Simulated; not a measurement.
## Run report: Si3N, geometry relaxation (part 1 of 2)

The run: geometry relaxation of Si3N (slab, 8 atoms in the cell). Method and program: DFT PBEsol, scalar-relativistic, plane waves, PAW, no spin polarisation.

The structure derives from a Materials Project entry. The input holds or restrains some coordinates. It belongs to a series of runs on one base structure; here: N2 put at a hollow Si-Si site. Figures and captions count atoms from 1; the log counts them from 0 in places.

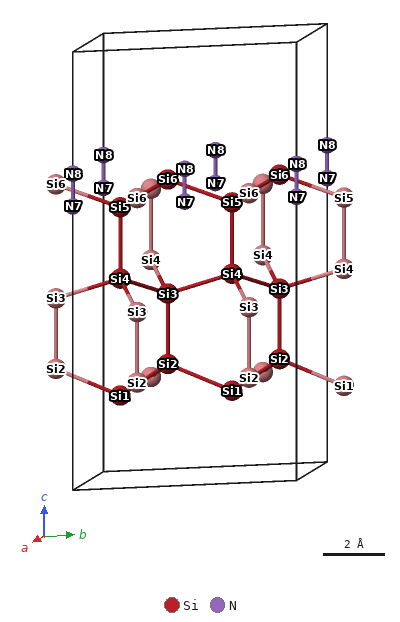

Fig. 1: The input geometry (ball-and-stick view of the 1 × 2 repeat of the cell, with the vacuum cut short, seen slightly off an axis; neighbours outside the cell are drawn fainter; atoms are numbered from 1 in the order of the input). An atom can appear more than once, as a periodic image.

Input file:
```yaml
crystal:
  lattice:
    - [3.8248883482, 0.0, 0.0]
    - [-1.9124441741, 3.3124504762, 0.0]
    - [0.0, 0.0, 27.2211317575]
  atoms:
    - { symbol: Si, position: [0.6666666667, 0.3333333333, 0.3122574063] }
    - { symbol: Si, position: [0.3333333333, 0.6666666667, 0.3415299163] }
    - { symbol: Si, position: [0.3333333333, 0.6666666667, 0.4284226885] }
    - { symbol: Si, position: [0.6666666667, 0.3333333333, 0.4564202391] }
    - { symbol: Si, position: [0.6666666667, 0.3333333333, 0.5443410684] }
    - { symbol: Si, position: [0.3333333333, 0.6666666667, 0.5689762176] }
    - { symbol: "N", position: [0.0, 0.0, 0.5550164747] }
    - { symbol: "N", position: [0.0, 0.0, 0.5954262567] }
basis:
  ecutwfc: 420
kpoints:
  mp_grid: { grid: [9, 9, 1] }
hamiltonian:
  xc: pbesol
scf:
  occupations: { method: gaussian, width: 0.05 }
output:
  forces: true
  eigenvalues: true
  write_density: true
  write_potential: true
  elf: true
  volumetric_format: npy
relax:
  adjacent_minimum: "off"
  f_tol: 0.03
  max_steps: 70
  constraints: [{ sites: [0, 1, 2] }]
efield:
  axis: 3
  dipole_correction: true
  ramp_width: 0.04
```

Command:
```bash
dft run input.yaml --threads 1 --pin off --max-ram 2560MiB --backend cpu --events-out ev --progress --plain --runs-dir out
```

Output:
```
Engine: dft, x86_64-unknown-linux-gnu
Pseudopotentials: kind: paw
Pseudopotential: Si, paw, valence charge 4, recommended cutoff 420 eV (normal), Si.paw
Pseudopotential: N, paw, valence charge 5, recommended cutoff 420 eV (normal), N.paw
Functional definition: PBEsol
  exchange = pbesol_x
  correlation = pbesol_c
Crystal: 8 atoms, lattice volume = 344.885 Å³
Basis set: ecut = 420 eV, 6739 PW (Γ), exchange–correlation on 54×54×384 points (8 copies of the dense FFT grid, shifted against one another)
Bands: 25, of which v1, the nominal top of the filled ones, is band 17 counted from 1 (16 counted from 0)
Symmetry: 6 space group operations
Space group: P3m1 (ITA 156), of the structure as read, at distance tolerance 7.0e-5 Å
k-points: 12 of 81 (time reversal used)
Non-local potential: Si, projectors of the file, l = 0: 2, l = 1: 2, l = 2: 2
Non-local potential: N, projectors of the file, l = 0: 2, l = 1: 2, l = 2: 1
PAW form: soft (Blöchl's): semilocal exchange-correlation on the pseudo side does not see the compensation charge
PAW frozen core: Si, regenerated for the run's functional, and the local potential with it (the file was generated under x = pbe(κ = 0.804, μ = 0.2195149727645171), c = pbe(β = 0.06672455060314922))
PAW frozen core: N, regenerated for the run's functional, and the local potential with it (the file was generated under x = pbe(κ = 0.804, μ = 0.2195149727645171), c = pbe(β = 0.06672455060314922))
PAW one-centre angular grid: Si, 110 points (default); XC on 64 Gauss nodes
PAW one-centre angular grid: N, 110 points (default); XC on 64 Gauss nodes
Initial density: superposition of atomic densities (neutral atoms: chi_scale 0, normalization atom), corrected by the library's trained network
Initial wavefunctions: pseudopotential atomic-orbital guess
Functional: x = pbesol(κ = 0.804, μ = 0.12345679012345678), c = pbesol(β = 0.046)
SCF iter   1: F=—  HF=-4477.993964 eV  |F-HF|=—  |Δ(HF+E_count)|=         —  Δρ=1.16e-2  dr2=7.84e0  ethr=1.77e-3  p=0.009 e·Å  D=4.81e-3 V/Å  ΔV_dip=-0.13 eV  dr2_dipole=2.81e0  V_vac-E_F(+/−)=4.73/4.86 eV  ⟨swp⟩=9.1  Hψ=2082  notcnv=0  defer=5
efield: sawtooth ramp at fractional position 0.9338 (placed from the atoms, in the widest stretch of the axis that holds none; the zero of the levels goes with the place), width 0.0400; the density the first Hamiltonian is built on has a dipole p = 0.009 e·Å; the dipole correction subtracts the counter field D = 4.81e-3 V/Å, which shifts the + side's vacuum level by -0.13 eV against the − side's; the planar-averaged density in the ramp window peaks in size at 7.0e-6 e/Å³
preconditioner: auto → LDOS  [metal: Δε(μ)=0.029 eV  Ē_g=8.250 eV  σ=0.050 eV  W_gap=0.31  n_scr=16 (ndim 8)  ℏωp=11.3 eV  f_vac=0.584  D(μ)=7.93/eV (n_scr^D=58)  β→1.0]
SCF iter   2: F=—  HF=-4477.849875 eV  |F-HF|=—  |Δ(HF+E_count)|=   1.44e-1  Δρ=3.96e-3  dr2=1.29e-1  ethr=1.77e-3  p=-0.056 e·Å  D=-2.95e-2 V/Å  ΔV_dip=0.80 eV  dr2_dipole=5.52e-3  V_vac-E_F(+/−)=5.66/4.86 eV  ⟨swp⟩=3.8  Hψ=663  notcnv=0  defer=30
SCF iter   3: F=—  HF=-4477.842791 eV  |F-HF|=—  |Δ(HF+E_count)|=   7.08e-3  Δρ=2.12e-3  dr2=7.90e-2  ethr=3.81e-4  p=-0.056 e·Å  D=-2.94e-2 V/Å  ΔV_dip=0.80 eV  dr2_dipole=1.58e-2  V_vac-E_F(+/−)=5.66/4.86 eV  ⟨swp⟩=3.3  Hψ=557  notcnv=0  defer=30
SCF iter   4: F=—  HF=-4477.836737 eV  |F-HF|=—  |Δ(HF+E_count)|=   6.05e-3  Δρ=7.03e-4  dr2=1.03e-2  ethr=2.32e-4  p=-0.060 e·Å  D=-3.14e-2 V/Å  ΔV_dip=0.85 eV  dr2_dipole=6.71e-4  V_vac-E_F(+/−)=5.70/4.84 eV  ⟨swp⟩=2.8  Hψ=427  notcnv=0  defer=30
SCF iter   5: F=—  HF=-4477.836628 eV  |F-HF|=—  |Δ(HF+E_count)|=   1.09e-4  Δρ=4.26e-4  dr2=4.70e-3  ethr=3.04e-5  p=-0.060 e·Å  D=-3.14e-2 V/Å  ΔV_dip=0.86 eV  dr2_dipole=3.15e-4  V_vac-E_F(+/−)=5.69/4.84 eV  ⟨swp⟩=1.2  Hψ=318  notcnv=0  defer=30
SCF iter   6: F=—  HF=-4477.836307 eV  |F-HF|=—  |Δ(HF+E_count)|=   3.21e-4  Δρ=2.30e-4  dr2=2.06e-3  ethr=1.38e-5  p=-0.060 e·Å  D=-3.16e-2 V/Å  ΔV_dip=0.86 eV  dr2_dipole=4.80e-4  V_vac-E_F(+/−)=5.69/4.83 eV  ⟨swp⟩=1.7  Hψ=355  notcnv=0  defer=30
SCF iter   7: F=—  HF=-4477.836177 eV  |F-HF|=—  |Δ(HF+E_count)|=   1.29e-4  Δρ=1.37e-4  dr2=3.46e-4  ethr=6.05e-6  p=-0.061 e·Å  D=-3.18e-2 V/Å  ΔV_dip=0.87 eV  dr2_dipole=5.59e-5  V_vac-E_F(+/−)=5.69/4.82 eV  ⟨swp⟩=1.3  Hψ=290  notcnv=0  defer=30
SCF iter   8: F=—  HF=-4477.836158 eV  |F-HF|=—  |Δ(HF+E_count)|=   1.94e-5  Δρ=5.97e-5  dr2=3.14e-5  ethr=1.02e-6  p=-0.061 e·Å  D=-3.20e-2 V/Å  ΔV_dip=0.87 eV  dr2_dipole=6.84e-7  V_vac-E_F(+/−)=5.69/4.82 eV  ⟨swp⟩=1.9  Hψ=348  notcnv=0  defer=30
SCF iter   9: F=-4477.836155 eV  HF=-4477.836160 eV  |F-HF|=5.25e-6  |Δ(HF+E_count)|=   2.25e-6  Δρ=1.45e-5  dr2=5.00e-6  ethr=6.62e-8  p=-0.061 e·Å  D=-3.22e-2 V/Å  ΔV_dip=0.88 eV  dr2_dipole=2.19e-6  V_vac-E_F(+/−)=5.69/4.81 eV  ⟨swp⟩=23.8  Hψ=3768  notcnv=0
SCF 1 converged in 9 iterations: F = -4477.836155 eV  dr2 = 5.00e-6
  greatest PAW one-centre occupation: 0.850 electrons in one spin orbital (limit 2), on the N atom at site 7 (counted from 0), in its partial waves of l = 0
relax step   1: F+E_penalty+E_count = -4477.83615496 eV  Δ(F+E_penalty+E_count) = +0.000e0 eV  max|allowed force component| = 1.203e1 eV/Å  Δτ_max = 0.0000 Å  (9 SCF iters, dr2 threshold 2.25e-5 eV, accepted)
Initial density: handed on by an earlier stage of this run
Initial wavefunctions: those handed on with the density
SCF iter   1: F=—  HF=-4478.874774 eV  |F-HF|=—  |Δ(HF+E_count)|=         —  Δρ=1.83e-2  dr2=2.67e0  ethr=3.10e-3  p=-0.061 e·Å  D=-3.22e-2 V/Å  ΔV_dip=0.88 eV  dr2_dipole=8.02e-1  V_vac-E_F(+/−)=5.64/4.76 eV  ⟨swp⟩=4.9  Hψ=1221  notcnv=0  defer=3
efield: sawtooth ramp at fractional position 0.9338 (handed on by an earlier solve), width 0.0400; the density the first Hamiltonian is built on has a dipole p = -0.061 e·Å; the dipole correction subtracts the counter field D = -3.22e-2 V/Å, which shifts the + side's vacuum level by +0.88 eV against the − side's; the planar-averaged density in the ramp window peaks in size at 2.9e-7 e/Å³
preconditioner: auto → LDOS  [metal: Δε(μ)=0.034 eV  Ē_g=8.060 eV  σ=0.050 eV  W_gap=0.37  n_scr=16 (ndim 8)  ℏωp=11.3 eV  f_vac=0.578  D(μ)=11.42/eV (n_scr^D=98)  β→1.0]
SCF iter   2: F=—  HF=-4478.762022 eV  |F-HF|=—  |Δ(HF+E_count)|=   1.13e-1  Δρ=3.91e-3  dr2=1.44e-1  ethr=3.10e-3  p=-0.072 e·Å  D=-3.77e-2 V/Å  ΔV_dip=1.03 eV  dr2_dipole=3.47e-2  V_vac-E_F(+/−)=5.83/4.80 eV  ⟨swp⟩=2.0  Hψ=661  notcnv=0  defer=14
SCF iter   3: F=—  HF=-4478.756503 eV  |F-HF|=—  |Δ(HF+E_count)|=   5.52e-3  Δρ=1.94e-3  dr2=4.84e-2  ethr=4.25e-4  p=-0.075 e·Å  D=-3.91e-2 V/Å  ΔV_dip=1.07 eV  dr2_dipole=5.83e-3  V_vac-E_F(+/−)=5.88/4.82 eV  ⟨swp⟩=2.4  Hψ=493  notcnv=0  defer=29
SCF iter   4: F=—  HF=-4478.753210 eV  |F-HF|=—  |Δ(HF+E_count)|=   3.29e-3  Δρ=1.02e-3  dr2=9.20e-3  ethr=1.42e-4  p=-0.079 e·Å  D=-4.15e-2 V/Å  ΔV_dip=1.13 eV  dr2_dipole=5.79e-4  V_vac-E_F(+/−)=5.96/4.83 eV  ⟨swp⟩=1.8  Hψ=334  notcnv=0  defer=29
SCF iter   5: F=—  HF=-4478.752443 eV  |F-HF|=—  |Δ(HF+E_count)|=   7.67e-4  Δρ=3.40e-4  dr2=1.10e-3  ethr=2.71e-5  p=-0.081 e·Å  D=-4.26e-2 V/Å  ΔV_dip=1.16 eV  dr2_dipole=6.80e-5  V_vac-E_F(+/−)=6.01/4.85 eV  ⟨swp⟩=1.9  Hψ=362  notcnv=0  defer=29
SCF iter   6: F=—  HF=-4478.752397 eV  |F-HF|=—  |Δ(HF+E_count)|=   4.58e-5  Δρ=8.86e-5  dr2=1.92e-4  ethr=3.25e-6  p=-0.082 e·Å  D=-4.30e-2 V/Å  ΔV_dip=1.17 eV  dr2_dipole=2.44e-5  V_vac-E_F(+/−)=6.03/4.86 eV  ⟨swp⟩=2.1  Hψ=404  notcnv=0  defer=29
SCF iter   7: F=-4478.752372 eV  HF=-4478.752399 eV  |F-HF|=2.67e-5  |Δ(HF+E_count)|=   1.84e-6  Δρ=3.68e-5  dr2=3.12e-5  ethr=2.94e-7  p=-0.082 e·Å  D=-4.29e-2 V/Å  ΔV_dip=1.17 eV  dr2_dipole=7.06e-9  V_vac-E_F(+/−)=6.03/4.86 eV  ⟨swp⟩=22.0  Hψ=3565  notcnv=0
SCF 2 converged in 7 iterations: F = -4478.752372 eV  dr2 = 3.12e-5
[... from here on the iterations of each SCF are left out, up to the last one ...]
relax step   2: F+E_penalty+E_count = -4478.75237185 eV  Δ(F+E_penalty+E_count) = -9.162e-1 eV  max|allowed force component| = 3.351e0 eV/Å  Δτ_max = 0.1947 Å  (7 SCF iters, dr2 threshold 1.00e-4 eV, accepted)
efield: sawtooth ramp at fractional position 0.9338 (handed on by an earlier solve), width 0.0400; the density the first Hamiltonian is built on has a dipole p = -0.082 e·Å; the dipole correction subtracts the counter field D = -4.29e-2 V/Å, which shifts the + side's vacuum level by +1.17 eV against the − side's; the planar-averaged density in the ramp window peaks in size at 7.0e-7 e/Å³
preconditioner: auto → LDOS  [metal: Δε(μ)=0.057 eV  Ē_g=7.947 eV  σ=0.050 eV  W_gap=0.47  n_scr=16 (ndim 8)  ℏωp=11.3 eV  f_vac=0.571  D(μ)=2.77/eV (n_scr^D=10)  β→1.0]
SCF 3 converged in 8 iterations: F = -4479.201143 eV  dr2 = 3.09e-6
relax step   3: F+E_penalty+E_count = -4479.20114317 eV  Δ(F+E_penalty+E_count) = -4.488e-1 eV  max|allowed force component| = 1.503e0 eV/Å  Δτ_max = 0.1965 Å  (8 SCF iters, dr2 threshold 1.00e-4 eV, accepted)
efield: sawtooth ramp at fractional position 0.9338 (handed on by an earlier solve), width 0.0400; the density the first Hamiltonian is built on has a dipole p = -0.071 e·Å; the dipole correction subtracts the counter field D = -3.75e-2 V/Å, which shifts the + side's vacuum level by +1.02 eV against the − side's; the planar-averaged density in the ramp window peaks in size at 7.3e-7 e/Å³
preconditioner: auto → LDOS  [metal: Δε(μ)=0.012 eV  Ē_g=7.901 eV  σ=0.050 eV  W_gap=0.14  n_scr=16 (ndim 8)  ℏωp=11.3 eV  f_vac=0.566  D(μ)=11.30/eV (n_scr^D=98)  β→1.0]
SCF 4 converged in 7 iterations: F = -4479.392522 eV  dr2 = 3.06e-5
relax step   4: F+E_penalty+E_count = -4479.39252199 eV  Δ(F+E_penalty+E_count) = -1.914e-1 eV  max|allowed force component| = 1.963e0 eV/Å  Δτ_max = 0.2000 Å  (7 SCF iters, dr2 threshold 1.00e-4 eV, accepted)
efield: sawtooth ramp at fractional position 0.9338 (handed on by an earlier solve), width 0.0400; the density the first Hamiltonian is built on has a dipole p = -0.063 e·Å; the dipole correction subtracts the counter field D = -3.30e-2 V/Å, which shifts the + side's vacuum level by +0.90 eV against the − side's; the planar-averaged density in the ramp window peaks in size at 1.2e-6 e/Å³
preconditioner: auto → LDOS  [metal: Δε(μ)=0.030 eV  Ē_g=7.830 eV  σ=0.050 eV  W_gap=0.31  n_scr=16 (ndim 8)  ℏωp=11.3 eV  f_vac=0.562  D(μ)=7.34/eV (n_scr^D=46)  β→1.0]
SCF 5 converged in 7 iterations: F = -4479.750010 eV  dr2 = 1.40e-5
relax step   5: F+E_penalty+E_count = -4479.75001016 eV  Δ(F+E_penalty+E_count) = -3.575e-1 eV  max|allowed force component| = 3.230e0 eV/Å  Δτ_max = 0.1949 Å  (7 SCF iters, dr2 threshold 1.00e-4 eV, accepted)
efield: sawtooth ramp at fractional position 0.9338 (handed on by an earlier solve), width 0.0400; the density the first Hamiltonian is built on has a dipole p = -0.043 e·Å; the dipole correction subtracts the counter field D = -2.28e-2 V/Å, which shifts the + side's vacuum level by +0.62 eV against the − side's; the planar-averaged density in the ramp window peaks in size at 9.8e-7 e/Å³
preconditioner: auto → LDOS  [insulator: Δε(μ)=0.064 eV  Ē_g=7.764 eV  σ=0.050 eV  W_gap=0.62  n_scr=16 (ndim 8)  ℏωp=11.3 eV  f_vac=0.559  D(μ)=3.75/eV (n_scr^D=12)  ε∞_Penn≈3.1  β→1.0]
SCF 6 converged in 6 iterations: F = -4480.087849 eV  dr2 = 3.88e-5
relax step   6: F+E_penalty+E_count = -4480.08784881 eV  Δ(F+E_penalty+E_count) = -3.378e-1 eV  max|allowed force component| = 2.937e0 eV/Å  Δτ_max = 0.1946 Å  (6 SCF iters, dr2 threshold 1.00e-4 eV, accepted)
efield: sawtooth ramp at fractional position 0.9338 (handed on by an earlier solve), width 0.0400; the density the first Hamiltonian is built on has a dipole p = 0.002 e·Å; the dipole correction subtracts the counter field D = 1.21e-3 V/Å, which shifts the + side's vacuum level by -0.03 eV against the − side's; the planar-averaged density in the ramp window peaks in size at 1.2e-6 e/Å³
preconditioner: auto → LDOS  [metal: Δε(μ)=0.042 eV  Ē_g=7.705 eV  σ=0.050 eV  W_gap=0.45  n_scr=16 (ndim 8)  ℏωp=11.3 eV  f_vac=0.554  D(μ)=3.62/eV (n_scr^D=10)  β→1.0]
SCF 7 converged in 7 iterations: F = -4480.265838 eV  dr2 = 7.36e-5
relax step   7: F+E_penalty+E_count = -4480.26583818 eV  Δ(F+E_penalty+E_count) = -1.780e-1 eV  max|allowed force component| = 6.158e-1 eV/Å  Δτ_max = 0.1952 Å  (7 SCF iters, dr2 threshold 1.00e-4 eV, accepted)
efield: sawtooth ramp at fractional position 0.9338 (handed on by an earlier solve), width 0.0400; the density the first Hamiltonian is built on has a dipole p = 0.069 e·Å; the dipole correction subtracts the counter field D = 3.64e-2 V/Å, which shifts the + side's vacuum level by -0.99 eV against the − side's; the planar-averaged density in the ramp window peaks in size at 9.8e-7 e/Å³
preconditioner: auto → LDOS  [metal: Δε(μ)=0.027 eV  Ē_g=7.747 eV  σ=0.050 eV  W_gap=0.30  n_scr=16 (ndim 8)  ℏωp=11.3 eV  f_vac=0.560  D(μ)=5.11/eV (n_scr^D=14)  β→1.0]
SCF 8 converged in 4 iterations: F = -4480.293644 eV  dr2 = 1.71e-5
relax step   8: F+E_penalty+E_count = -4480.29364402 eV  Δ(F+E_penalty+E_count) = -2.781e-2 eV  max|allowed force component| = 8.624e-1 eV/Å  Δτ_max = 0.0971 Å  (4 SCF iters, dr2 threshold 2.37e-5 eV, accepted)
efield: sawtooth ramp at fractional position 0.9338 (handed on by an earlier solve), width 0.0400; the density the first Hamiltonian is built on has a dipole p = 0.054 e·Å; the dipole correction subtracts the counter field D = 2.85e-2 V/Å, which shifts the + side's vacuum level by -0.78 eV against the − side's; the planar-averaged density in the ramp window peaks in size at 7.9e-7 e/Å³
preconditioner: auto → LDOS  [insulator: Δε(μ)=0.069 eV  Ē_g=7.739 eV  σ=0.050 eV  W_gap=0.56  n_scr=16 (ndim 8)  ℏωp=11.3 eV  f_vac=0.560  D(μ)=3.99/eV (n_scr^D=12)  ε∞_Penn≈3.1  β→1.0]
SCF 9 converged in 7 iterations: F = -4480.308913 eV  dr2 = 1.62e-5
relax step   9: F+E_penalty+E_count = -4480.30891305 eV  Δ(F+E_penalty+E_count) = -1.527e-2 eV  max|allowed force component| = 4.331e-1 eV/Å  Δτ_max = 0.0711 Å  (7 SCF iters, dr2 threshold 4.65e-5 eV, accepted)
efield: sawtooth ramp at fractional position 0.9338 (handed on by an earlier solve), width 0.0400; the density the first Hamiltonian is built on has a dipole p = 0.050 e·Å; the dipole correction subtracts the counter field D = 2.60e-2 V/Å, which shifts the + side's vacuum level by -0.71 eV against the − side's; the planar-averaged density in the ramp window peaks in size at 5.8e-7 e/Å³
preconditioner: auto → LDOS  [metal: Δε(μ)=0.035 eV  Ē_g=7.762 eV  σ=0.050 eV  W_gap=0.36  n_scr=16 (ndim 8)  ℏωp=11.3 eV  f_vac=0.561  D(μ)=5.88/eV (n_scr^D=14)  β→1.0]
SCF 10 converged in 6 iterations: F = -4480.322040 eV  dr2 = 1.82e-5
relax step  10: F+E_penalty+E_count = -4480.32203986 eV  Δ(F+E_penalty+E_count) = -1.313e-2 eV  max|allowed force component| = 4.816e-2 eV/Å  Δτ_max = 0.0499 Å  (6 SCF iters, dr2 threshold 4.73e-5 eV, accepted)
SCF iter   1: F=—  HF=-4480.322095 eV  |F-HF|=—  |Δ(HF+E_count)|=         —  Δρ=2.57e-4  dr2=3.06e-3  ethr=8.90e-6  p=0.051 e·Å  D=2.70e-2 V/Å  ΔV_dip=-0.73 eV  dr2_dipole=1.32e-3  V_vac-E_F(+/−)=4.15/4.89 eV  ⟨swp⟩=2.2  Hψ=670  notcnv=0
efield: sawtooth ramp at fractional position 0.9338 (handed on by an earlier solve), width 0.0400; the density the first Hamiltonian is built on has a dipole p = 0.051 e·Å; the dipole correction subtracts the counter field D = 2.70e-2 V/Å, which shifts the + side's vacuum level by -0.73 eV against the − side's; the planar-averaged density in the ramp window peaks in size at 9.3e-7 e/Å³
preconditioner: auto → LDOS  [metal: Δε(μ)=0.019 eV  Ē_g=7.754 eV  σ=0.050 eV  W_gap=0.20  n_scr=16 (ndim 8)  ℏωp=11.3 eV  f_vac=0.560  D(μ)=6.17/eV (n_scr^D=14)  β→1.0]
SCF iter   2: F=—  HF=-4480.322023 eV  |F-HF|=—  |Δ(HF+E_count)|=   7.23e-5  Δρ=5.27e-5  dr2=6.55e-5  ethr=8.90e-6  p=0.052 e·Å  D=2.73e-2 V/Å  ΔV_dip=-0.74 eV  dr2_dipole=1.81e-5  V_vac-E_F(+/−)=4.15/4.89 eV  ⟨swp⟩=1.0  Hψ=396  notcnv=0
SCF iter   3: F=—  HF=-4480.322157 eV  |F-HF|=—  |Δ(HF+E_count)|=   1.34e-4  Δρ=3.43e-5  dr2=1.71e-5  ethr=1.93e-7  p=0.052 e·Å  D=2.74e-2 V/Å  ΔV_dip=-0.75 eV  dr2_dipole=5.13e-6  V_vac-E_F(+/−)=4.15/4.89 eV  ⟨swp⟩=2.0  Hψ=381  notcnv=0
SCF iter   4: F=—  HF=-4480.322157 eV  |F-HF|=—  |Δ(HF+E_count)|=   2.76e-7  Δρ=7.68e-6  dr2=1.03e-6  ethr=5.01e-8  p=0.052 e·Å  D=2.74e-2 V/Å  ΔV_dip=-0.75 eV  dr2_dipole=5.07e-9  V_vac-E_F(+/−)=4.14/4.89 eV  ⟨swp⟩=2.2  Hψ=424  notcnv=0
SCF iter   5: F=—  HF=-4480.322157 eV  |F-HF|=—  |Δ(HF+E_count)|=   1.03e-7  Δρ=4.20e-6  dr2=2.10e-7  ethr=2.94e-10  p=0.052 e·Å  D=2.74e-2 V/Å  ΔV_dip=-0.75 eV  dr2_dipole=1.02e-8  V_vac-E_F(+/−)=4.14/4.89 eV  ⟨swp⟩=17.8  Hψ=2715  notcnv=0
SCF iter   6: F=-4480.322157 eV  HF=-4480.322157 eV  |F-HF|=6.99e-9  |Δ(HF+E_count)|=   4.31e-8  Δρ=2.34e-6  dr2=5.91e-8  ethr=2.94e-10  p=0.052 e·Å  D=2.74e-2 V/Å  ΔV_dip=-0.75 eV  dr2_dipole=1.23e-8  V_vac-E_F(+/−)=4.14/4.89 eV  ⟨swp⟩=11.1  Hψ=2208  notcnv=0
SCF 11 converged in 6 iterations: F = -4480.322157 eV  dr2 = 5.91e-8
relax step  11: F+E_penalty+E_count = -4480.32215723 eV  Δ(F+E_penalty+E_count) = -1.174e-4 eV  max|allowed force component| = 2.637e-3 eV/Å  Δτ_max = 0.0016 Å  (6 SCF iters, accepted)
```

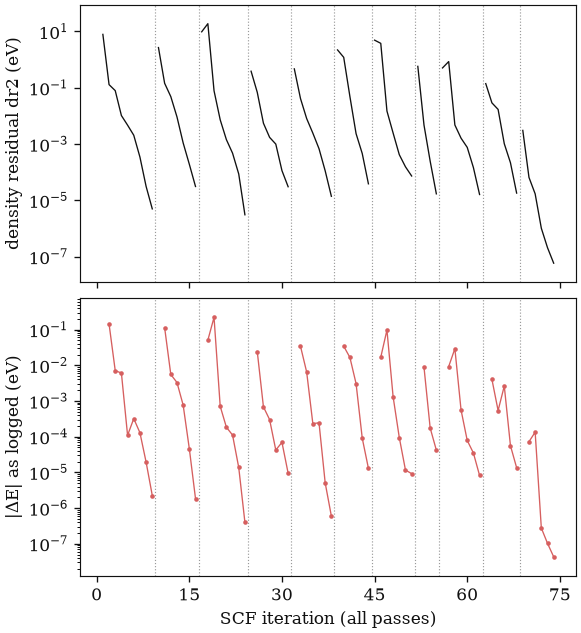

Fig. 2: Convergence of the self-consistent field: density residual dr2 and size of the energy change against the SCF iteration. The dotted lines part the SCF passes of the relaxation: geometry steps, rejected trials and re-solves on a re-selected basis. The 11 passes take 4 to 9 iterations each, 74 in all.

Timing: the PBEsol relaxation behind this (8 atoms in its input) took 59 s of wall time on one thread of AMD EPYC 9R45 (Zen 5), with a peak memory of 0.55 GiB. The host was shared, so the time is rough. The program was a development build.
